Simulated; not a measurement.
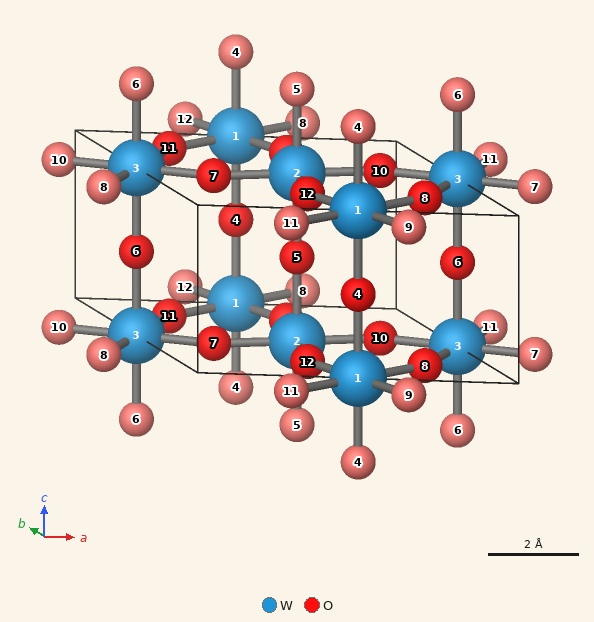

Figure 1. The input geometry (ball-and-stick view of the cell of the calculation, seen slightly off an axis; neighbours outside the cell are drawn fainter; atoms are numbered from 1 in the order of the input). Near neighbours in the crystal (not all of them lie inside the picture): W has 6 O at 1.88 to 1.94 Å; O has 2 W at 1.88 to 1.94 Å.

# Geometry relaxation, with input and output: WO3 (part 1 of 2)

WO3 (12 atoms in the cell), computed with DFT, PBE, plane-wave PAW, default files, scalar-relativistic, frozen cores, no spin polarisation.

Its volume is 0.98 times that of the source entry. It belongs to a series of runs on one base structure; here: volume scaled by 0.98, ions relaxed. Figures and captions count atoms from 1; the log counts them from 0 in places.

**Output**
```
Warning: output.stress: scf.convergence.dr2_threshold = 1e-7 eV (the SCF's general default) is looser than the 1.2e-9 eV advised for a printed stress (1e-10 eV for each atom of the cell: 12). What an SCF threshold leaves in a stress goes as its square root, and in the free energy as the threshold itself, and one threshold admits the most on a small cell: of the crystals measured, under no hybrid functional and no lock of the moments, on runs that ended without the residual-converged pass, on stresses that held no estimate of that error, the worst erred by over 100 MPa in a component at 1e-7 eV an atom and by under 5 at 1e-10. Every solve of this run answers to scf.convergence.dr2_threshold, and the tensor of one is reported: a single SCF on the reported geometry and on this run's grids (its basis.xc_grid and basis.ecutrho_ratio typed), with scf.convergence.dr2_threshold at 1.2e-9 eV or tighter, prints it and tightens no other solve. Else set scf.convergence.dr2_threshold to 1.2e-9 eV or tighter. The threshold is an SCF's pass mark: one that does not reach it within its budget of iterations ends unconverged, or closes short of it on a stop that the run arms, and scf.convergence.dr2_threshold's page says what that costs each kind of run
W: output.efg is read without spin–orbit coupling, which moves field gradients at and beside such atoms by some per cent and up to a factor of two; PAW files take it under magnetization.noncollinear and magnetization.spin_orbit
Engine: dft, x86_64-unknown-linux-gnu
Pseudopotentials: kind: paw
Pseudopotential: W, paw, valence charge 14, recommended cutoff 420 eV (normal), W.paw
Pseudopotential: O, paw, valence charge 6, recommended cutoff 420 eV (normal), O.paw
Functional definition: PBE
  parameter kappa = 0.804
  parameter beta = 0.06672455060314922
  exchange = pbe_x(kappa = kappa, mu = beta*pi^2/3)
  correlation = pbe_c(beta = beta)
Crystal: 12 atoms, lattice volume = 176.245 Å³
Basis set: ecut = 420 eV, 3445 PW (Γ), exchange–correlation on 100×100×54 points (8 copies of the dense FFT grid, shifted against one another)
Bands: 60, of which v1, the nominal top of the filled ones, is band 48 counted from 1 (47 counted from 0)
Symmetry: 24 space group operations
Space group: P6/mmm (ITA 191), of the structure as read, at distance tolerance 5.6e-5 Å
k-points: 25 of 200
Non-local potential: W, projectors of the file, l = 0: 3, l = 1: 2, l = 2: 2, l = 3: 1
Non-local potential: O, projectors of the file, l = 0: 2, l = 1: 2, l = 2: 1
PAW form: soft (Blöchl's): semilocal exchange-correlation on the pseudo side does not see the compensation charge
PAW one-centre angular grid: W, 590 points (default); XC on 64 Gauss nodes
PAW one-centre angular grid: O, 110 points (default); XC on 64 Gauss nodes
Initial density: superposition of atomic densities (neutral atoms: chi_scale 0, normalization atom), corrected by the library's trained network
Initial wavefunctions: pseudopotential atomic-orbital guess
Functional: x = pbe(κ = 0.804, μ = 0.2195149727645171), c = pbe(β = 0.06672455060314922)
SCF iter   1: F=—  HF=-36264.361576 eV  |F-HF|=—  |Δ(HF+E_count)|=         —  Δρ=3.12e-3  dr2=8.68e-3  ethr=1.77e-3  ⟨swp⟩=5.9  Hψ=5695  notcnv=0  defer=30
preconditioner: auto → Resta (q_TF=auto, 2.466 Å⁻¹)  ε∞=5.3  [insulator: Δε(μ)=0.646 eV  Ē_g=11.405 eV  σ=0.020 eV  W_gap=1.00  n_scr=44 (ndim 8)  ℏωp=23.7 eV  f_vac=0.251  D(μ)=0.00/eV (n_scr^D=0)  ε∞_Penn≈5.3]
SCF iter   2: F=—  HF=-36264.360524 eV  |F-HF|=—  |Δ(HF+E_count)|=   1.05e-3  Δρ=1.60e-3  dr2=1.67e-3  ethr=9.05e-6  ⟨swp⟩=2.0  Hψ=2858  notcnv=0  defer=75
SCF iter   3: F=—  HF=-36264.360825 eV  |F-HF|=—  |Δ(HF+E_count)|=   3.01e-4  Δρ=8.20e-4  dr2=4.13e-4  ethr=1.74e-6  ⟨swp⟩=2.0  Hψ=2180  notcnv=0  defer=75
SCF iter   4: F=—  HF=-36264.361022 eV  |F-HF|=—  |Δ(HF+E_count)|=   1.97e-4  Δρ=3.44e-4  dr2=8.49e-5  ethr=4.30e-7  ⟨swp⟩=2.2  Hψ=1731  notcnv=0  defer=75
iter 5 did not close the SCF: its close was put off for the readings that it lacked (scf_convergence_deferred on its scf_iter line)
SCF iter   5: F=-36264.361065 eV  HF=-36264.361067 eV  |F-HF|=1.71e-6  |Δ(HF+E_count)|=   4.45e-5  Δρ=8.29e-5  dr2=9.55e-6  ethr=8.84e-8  ⟨swp⟩=2.0  Hψ=1940  notcnv=0  defer=75
SCF iter   6: F=-36264.361065 eV  HF=-36264.361069 eV  |F-HF|=4.14e-6  |Δ(HF+E_count)|=   2.23e-6  Δρ=5.26e-5  dr2=4.11e-6  ethr=9.94e-9  ⟨swp⟩=9.2  Hψ=12115  notcnv=0
SCF 1 converged in 6 iterations: F = -36264.361065 eV  dr2 = 4.11e-6
  greatest PAW one-centre occupation: 1.000 electrons in one spin orbital (limit 2), on the W atom at site 0 (counted from 0), in its partial waves of l = 0
relax step   1: F+E_penalty+E_count = -36264.36106490 eV  Δ(F+E_penalty+E_count) = +0.000e0 eV  max|allowed force component| = 2.220e-1 eV/Å  Δτ_max = 0.0000 Å  (6 SCF iters, dr2 threshold 1.00e-5 eV, accepted)
Initial density: handed on by an earlier stage of this run
Initial wavefunctions: those handed on with the density
iter 1 solved again at ethr=2.96e-6 eV; its pass at ethr=3.10e-3 eV (dr2=2.84e-3 eV) is discarded
SCF iter   1: F=—  HF=-36264.373732 eV  |F-HF|=—  |Δ(HF+E_count)|=         —  Δρ=1.30e-3  dr2=3.14e-3  ethr=2.96e-6  ⟨swp⟩=2.1  Hψ=4462  notcnv=0  defer=75
preconditioner: auto → Resta (q_TF=auto, 2.466 Å⁻¹)  ε∞=5.4  [insulator: Δε(μ)=0.656 eV  Ē_g=11.374 eV  σ=0.020 eV  W_gap=1.00  n_scr=44 (ndim 8)  ℏωp=23.7 eV  f_vac=0.250  D(μ)=0.00/eV (n_scr^D=0)  ε∞_Penn≈5.4]
SCF iter   2: F=—  HF=-36264.372845 eV  |F-HF|=—  |Δ(HF+E_count)|=   8.87e-4  Δρ=6.10e-4  dr2=8.19e-4  ethr=2.96e-6  ⟨swp⟩=2.0  Hψ=1901  notcnv=0  defer=75
SCF iter   3: F=—  HF=-36264.371560 eV  |F-HF|=—  |Δ(HF+E_count)|=   1.28e-3  Δρ=1.86e-4  dr2=5.56e-5  ethr=8.53e-7  ⟨swp⟩=2.0  Hψ=2100  notcnv=0  defer=75
SCF iter   4: F=—  HF=-36264.371552 eV  |F-HF|=—  |Δ(HF+E_count)|=   8.20e-6  Δρ=8.47e-5  dr2=1.44e-5  ethr=5.79e-8  ⟨swp⟩=2.0  Hψ=2216  notcnv=0  defer=75
SCF iter   5: F=-36264.371548 eV  HF=-36264.371550 eV  |F-HF|=1.73e-6  |Δ(HF+E_count)|=   2.38e-6  Δρ=2.76e-5  dr2=2.29e-6  ethr=3.21e-9  ⟨swp⟩=9.4  Hψ=11812  notcnv=0
SCF 2 converged in 5 iterations: F = -36264.371548 eV  dr2 = 2.29e-6
  greatest PAW one-centre occupation: 1.000 electrons in one spin orbital (limit 2), on the W atom at site 2 (counted from 0), in its partial waves of l = 0
relax step   2: F+E_penalty+E_count = -36264.37154803 eV  Δ(F+E_penalty+E_count) = -1.048e-2 eV  max|allowed force component| = 1.699e-2 eV/Å  Δτ_max = 0.0146 Å  (5 SCF iters, dr2 threshold 3.08e-6 eV, accepted)
iter 1 solved again at ethr=2.10e-9 eV; its pass at ethr=3.10e-3 eV (dr2=2.02e-6 eV) is discarded
SCF iter   1: F=—  HF=-36264.372548 eV  |F-HF|=—  |Δ(HF+E_count)|=         —  Δρ=2.70e-5  dr2=2.04e-6  ethr=2.10e-9  ⟨swp⟩=1.4  Hψ=3668  notcnv=0  defer=75
preconditioner: auto → Resta (q_TF=auto, 2.466 Å⁻¹)  ε∞=5.4  [insulator: Δε(μ)=0.658 eV  Ē_g=11.373 eV  σ=0.020 eV  W_gap=1.00  n_scr=44 (ndim 8)  ℏωp=23.7 eV  f_vac=0.250  D(μ)=0.00/eV (n_scr^D=0)  ε∞_Penn≈5.4  vacuum switching on, ρ_ref=9.4e-3 e/Å³]
SCF iter   2: F=—  HF=-36264.371549 eV  |F-HF|=—  |Δ(HF+E_count)|=   9.99e-4  Δρ=1.39e-5  dr2=8.41e-7  ethr=2.10e-9  ⟨swp⟩=2.7  Hψ=2662  notcnv=0  defer=75
SCF iter   3: F=—  HF=-36264.371549 eV  |F-HF|=—  |Δ(HF+E_count)|=   2.25e-7  Δρ=1.14e-5  dr2=3.98e-7  ethr=8.76e-10  ⟨swp⟩=2.0  Hψ=2027  notcnv=0  defer=75
SCF iter   4: F=-36264.371549 eV  HF=-36264.371549 eV  |F-HF|=1.84e-8  |Δ(HF+E_count)|=   1.10e-7  Δρ=6.12e-6  dr2=3.89e-8  ethr=1.04e-10  ⟨swp⟩=8.0  Hψ=10693  notcnv=0
SCF 3 converged in 4 iterations: F = -36264.371549 eV  dr2 = 3.89e-8
relax step   3: F+E_penalty+E_count = -36264.37154888 eV  Δ(F+E_penalty+E_count) = -8.489e-7 eV  max|allowed force component| = 1.674e-2 eV/Å  Δτ_max = 0.0000 Å  (4 SCF iters, accepted)
```

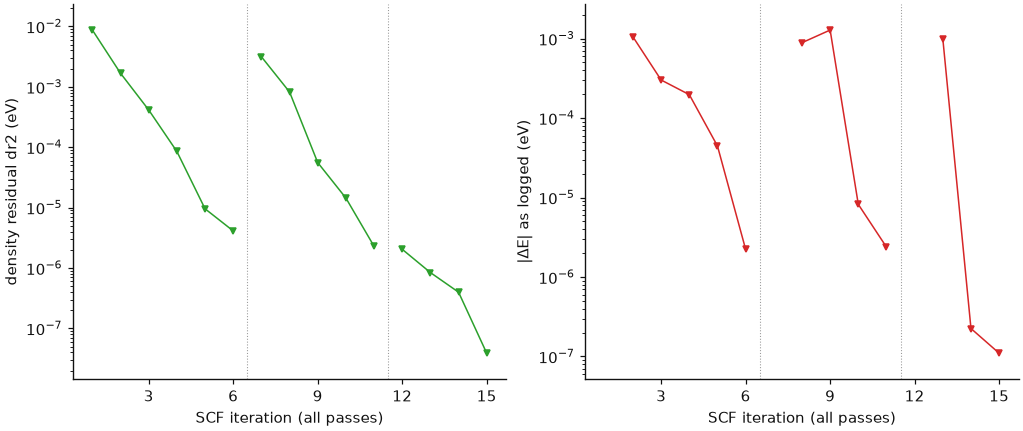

Figure 2. Convergence of the self-consistent field: density residual dr2 and size of the energy change against the SCF iteration. The dotted lines part the SCF passes of the relaxation: geometry steps, rejected trials and re-solves on a re-selected basis. The passes take 6, 5 and 4 iterations.

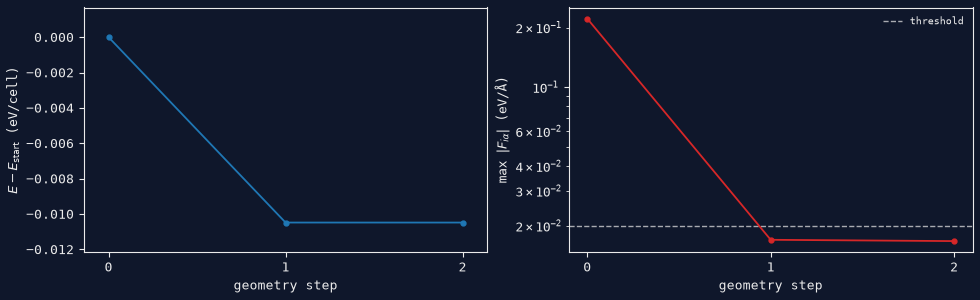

Figure 3. Progress of the relaxation, step by step (the first geometry is step 0 here and step 1 in the log). The largest moves, 0.015 Å, are those of O7, O8, O9, O10, O11 and O12. W stays in place. The cell doesn't change. The space group stays P6/mmm (No. 191). Over 2 geometry steps the energy falls by 10.5 meV per cell of the calculation. Largest force component: 0.22 eV/Å at the start, 0.017 eV/Å at the end. (Atoms are counted from 1 in the order of the input.)

```
NSCF: frozen V_eff on 25 k-points
the band table was solved once a step of the walk had ended and its energy, with any forces and stress, was formed, with the checks that follow a solve (6902 applications of the Hamiltonian). They found nothing against the state; the energy, forces and stress were not computed again (output.eigenvalues in the input reference)
WARN: The output density's exchange-correlation potential varies sharply where the density is thin. Do not read a vacuum level from v_tot or v_xc, or from such a field of the output density. On a cell that repeats whose density bears no net charge and no dipole along the vacuum's axis use v_es (v_loc + v_h of the components); under efield.dipole_correction with no amplitude use v_es + v_field, which holds any external_charges[].barrier, or the levels of the report's work_function block, which leave it out; under a non-zero efield.amplitude the vacuum is tilted and has no level; on a cell that repeats and bears such a dipole with no correction it is tilted too, and efield.dipole_correction with no amplitude gives each side of its ramp a level where efield: is served; in a cell that repeats whose density bears a net charge (total_charge, or a fill off its count) it is curved and has none; of a slab under crystal.periodic whose density bears no net charge use v_es, which has a level on each side, short of where the two are joined; of another it falls or rises all the way out and has none; of a slab beside external_charges read slab_vacuum_level instead, which it has where they leave it neutral. The grid or the basis barely resolves most such structure, and the values can differ between equally converged runs; as a rule a tighter scf.convergence.dr2_threshold does not remove it. Where the density itself ripples (under the LDA too) a higher basis.ecutwfc lessens it. The files hold the spikes' plane waves up to the density's cutoff. Files: v_tot_of_output_density and the like, and their columns of v_z.tsv (output.write_potential); v_xc_of_output_density and the like, and their columns of v_comp_z.tsv (output.write_potential_components). Measured: with its Gaussian average of σ = 0.25 Å subtracted twice, the exchange-correlation potential is over 0.1 eV at 496 of the grid points where the equally averaged density (valence and model cores) is under 1e-3 e/Å³, and 2.59 eV at the most among them, at an averaged density of 2.9e-4 e/Å³. The input density's (outcome.potential() and, of a run that writes arrays, v_tot and v_xc) is over 0.1 eV, so measured, at 496 points of its own thin density, 2.53 eV at the most. See output.write_potential in the manual, Limitations
SCF converged after 4 iterations
Free energy (F): -36264.371549 eV
Harris-Foulkes:  -36264.371549 eV  (|F-HF|=1.84e-8)
Internal energy: -36264.371549 eV  (E = F + TS)
E sigma→0 (E₀):  -36264.371549 eV
Fermi energy:    5.564955 eV
--- Per-component energies (eV) ---
  E_band       = -1136.785865
  E_kinetic    = 2916.611109
  E_local      = -9936.290618  (includes V_loc(G=0)·N_el)
  E_nonlocal   = 423.259994
  E_hartree    = 3852.319568
  E_xc         = -1457.533482
  E_vxc        = -1553.213803  (∫ρ·V_xc dr)
  E_paw        = -27107.097311  (= ΣΔE_a)
  E_vpaw       = -691.820676  (= ΣTr[D̂ρ^β])
  E_aug_tail   = 0.022219  (compensation charges beyond the density's cutoff)
  E_ewald      = -4955.663028
  E_smearing   = -0.000000  (= −TS)
  E_closure    = 0.000000  (closes the sum)
  Σ components = -36264.371549   (vs F -36264.371549, Δ=0.00e0)
--- Forces (eV/Å), atoms counted from 1 ---
  atom   1  W     -0.00000000    -0.00000000     0.00000000
  atom   2  W     -0.00000000    -0.00000000     0.00000000
  atom   3  W      0.00000000     0.00000000     0.00000000
  atom   4  O     -0.00000000     0.00000000     0.00000000
  atom   5  O     -0.00000000     0.00000000     0.00000000
  atom   6  O      0.00000000     0.00000000     0.00000000
  atom   7  O      0.00000000    -0.01674121     0.00000000
  atom   8  O      0.01449832    -0.00837061     0.00000000
  atom   9  O      0.01449832     0.00837061     0.00000000
  atom  10  O      0.00000000     0.01674121     0.00000000
  atom  11  O     -0.01449832     0.00837061     0.00000000
  atom  12  O     -0.01449832    -0.00837061     0.00000000
  max |Σ_I F_I| component: 8.67e-18 eV/Å
--- Stress (GPa, compression-positive) ---
       12.780231       0.000000       0.000000
        0.000000      12.780231       0.000000
        0.000000       0.000000      -5.125597
  P = ⅓ Tr σ = 6.8116 GPa (68.116 kbar)
--- PAW observables at the nuclei: V_zz in 10²¹ V/m², potentials from the cell's mean, atoms counted from 1 ---
  atom   1  W  V_zz =   +18.018183   η = 0.2635   by run symmetry: allowed
            electrostatic potential = -14798.713405 V   contact ρ = none
  atom   2  W  V_zz =   +18.018183   η = 0.2635   by run symmetry: allowed
            electrostatic potential = -14798.713405 V   contact ρ = none
  atom   3  W  V_zz =   +18.018183   η = 0.2635   by run symmetry: allowed
            electrostatic potential = -14798.713405 V   contact ρ = none
  atom   4  O  V_zz =    +4.292880   η = 0.0852   by run symmetry: allowed   C_q = -2.6552 MHz
            electrostatic potential = -622.368860 V   contact ρ = none
  atom   5  O  V_zz =    +4.292880   η = 0.0852   by run symmetry: allowed   C_q = -2.6552 MHz
            electrostatic potential = -622.368860 V   contact ρ = none
  atom   6  O  V_zz =    +4.292880   η = 0.0852   by run symmetry: allowed   C_q = -2.6552 MHz
            electrostatic potential = -622.368860 V   contact ρ = none
  atom   7  O  V_zz =    +1.883131   η = 0.1705   by run symmetry: allowed   C_q = -1.1648 MHz
            electrostatic potential = -622.213562 V   contact ρ = none
  atom   8  O  V_zz =    +1.883131   η = 0.1705   by run symmetry: allowed   C_q = -1.1648 MHz
            electrostatic potential = -622.213562 V   contact ρ = none
  atom   9  O  V_zz =    +1.883131   η = 0.1705   by run symmetry: allowed   C_q = -1.1648 MHz
            electrostatic potential = -622.213562 V   contact ρ = none
  atom  10  O  V_zz =    +1.883131   η = 0.1705   by run symmetry: allowed   C_q = -1.1648 MHz
            electrostatic potential = -622.213562 V   contact ρ = none
  atom  11  O  V_zz =    +1.883131   η = 0.1705   by run symmetry: allowed   C_q = -1.1648 MHz
            electrostatic potential = -622.213562 V   contact ρ = none
  atom  12  O  V_zz =    +1.883131   η = 0.1705   by run symmetry: allowed   C_q = -1.1648 MHz
            electrostatic potential = -622.213562 V   contact ρ = none
--- Band table (eV; the first three rows and the last of 25) ---
  k-point 0: bands = ["-69.5189", "-69.5170", "-69.5170", "-33.8996", "-33.8815", "-33.8815", "-33.7931", "-33.7522", "-33.7522", "-33.6867", "-33.6779", "-33.6779", "-13.4469", "-12.9344", "-12.9344", "-12.2478", "-12.2478", "-12.2314", "-11.3516", "-11.3047", "-11.3047", "-1.9910", "-1.8360", "-1.8360", "-0.6735", "1.2865", "1.4469", "1.4469", "1.9641", "2.2950", "2.3867", "2.4372", "2.4372", "2.6436", "2.6436", "2.7541", "2.7541", "3.5489", "3.5489", "3.7256", "3.8824", "3.8824", "3.9839", "3.9839", "4.1522", "4.2775", "4.3207", "4.3207", "5.8775", "5.9986", "5.9986", "7.6900", "7.6900", "9.3494", "9.5292", "9.5292", "9.6476", "11.2685", "11.3313", "11.3313"]
```

The run behind this (12 atoms in its input) took 9.9 s of wall time on 4 threads of Intel Xeon Platinum 8488C (Sapphire Rapids), with a peak memory of 0.69 GiB. Launch command: `dft run input.yaml --threads 4 --pin off --max-ram 8192MiB --backend cpu --events-out ev --progress --plain --runs-dir out`. The host was shared with other jobs. The program was a development build.
